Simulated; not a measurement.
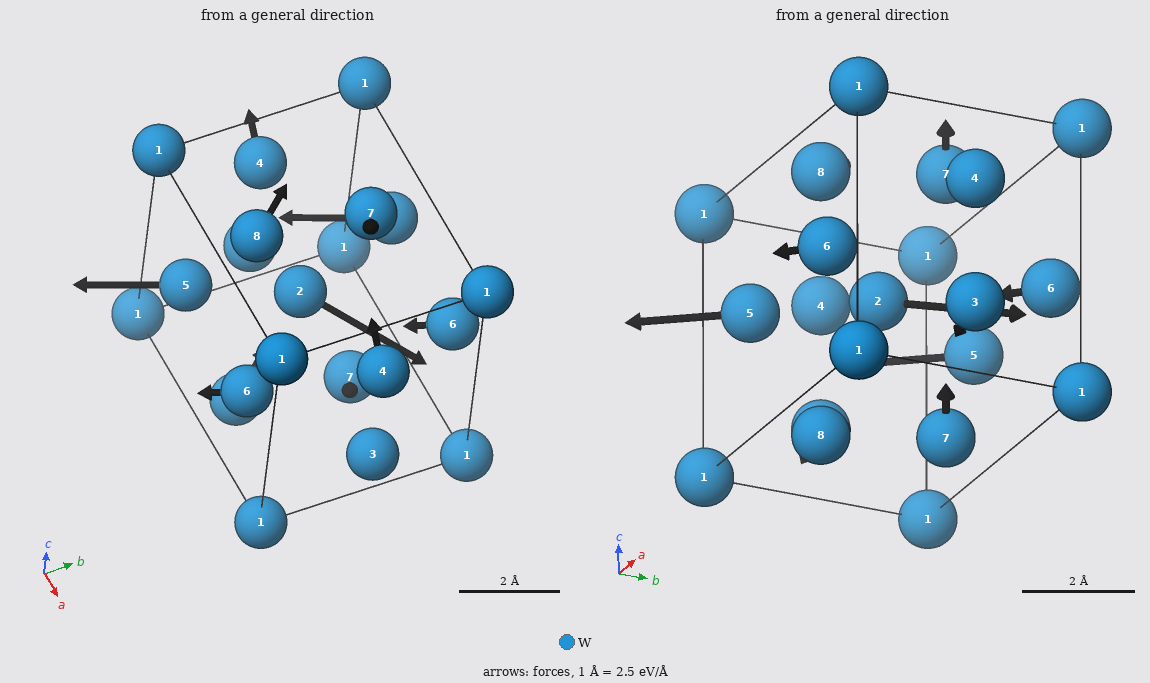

Drawn in the spheres-only manner and seen from two general directions. The frame is the simulation cell; atoms at its boundary are shown with their periodic copies. The arrows are the computed forces on the atoms.

System: W. Calculation details: unnamed code, DFT PBEsol, scalar-relativistic, plane waves, PAW; a kinetic-energy cutoff of 420 eV, k-points on an 8×8×8 grid, Gaussian smearing of 0.15 eV, no spin polarisation.

**Would an optimiser stop at this geometry?**

No. The atoms still feel forces of up to about 6.1 eV/Å, far above a usual threshold of 0.01 to 0.03 eV/Å.

**Which atom feels the largest force?**

W2, about 6.1 eV/Å.

The structure comes from a structure as deposited in the Crystallography Open Database. The cell was then strained or its atoms displaced on purpose. It went into a calculation with the program.

Cost: the PBEsol single point behind this (8 atoms in its input) took 80 s of wall time on 2 threads of Arm Neoverse V2, with a peak memory of 1.6 GiB. The host was shared, and the program was a development build.
